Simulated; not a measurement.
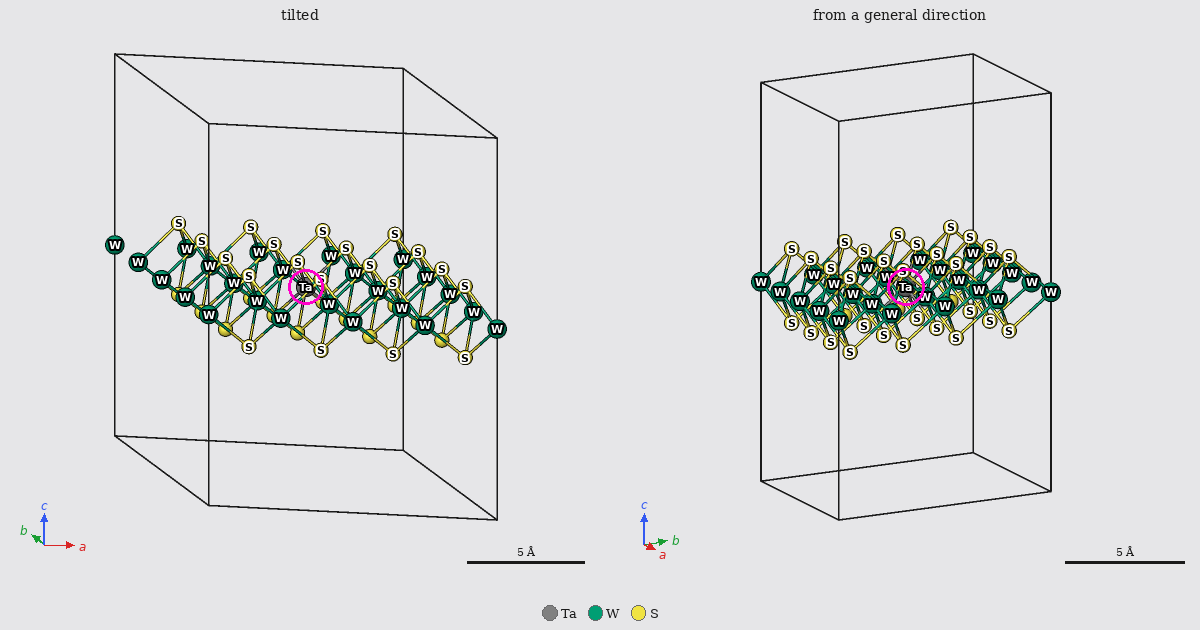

The figure gives a ball-and-stick picture of the atoms, viewed slightly off an axis and from a general direction. The supercell is outlined; an atom on or near a face, edge or corner is repeated at each equivalent position. The host is WS$_{2}$, in a cell of 48 sites, and the cell is neutral. A ring marks the defect's site.

Which defect is modelled here, and what are its neighbours?

Tantalum on a tungsten site (a substitutional impurity). It is bonded to six S in a trigonal prismatic arrangement at about 2.4 Å. Some metal-metal contacts may not be counted.

The cell started as a structure listed in the Materials Project, repeated into a supercell with a point defect put in. Earlier steps of the study may have refined or changed the cell and positions. It was set up as input for a calculation with the program.
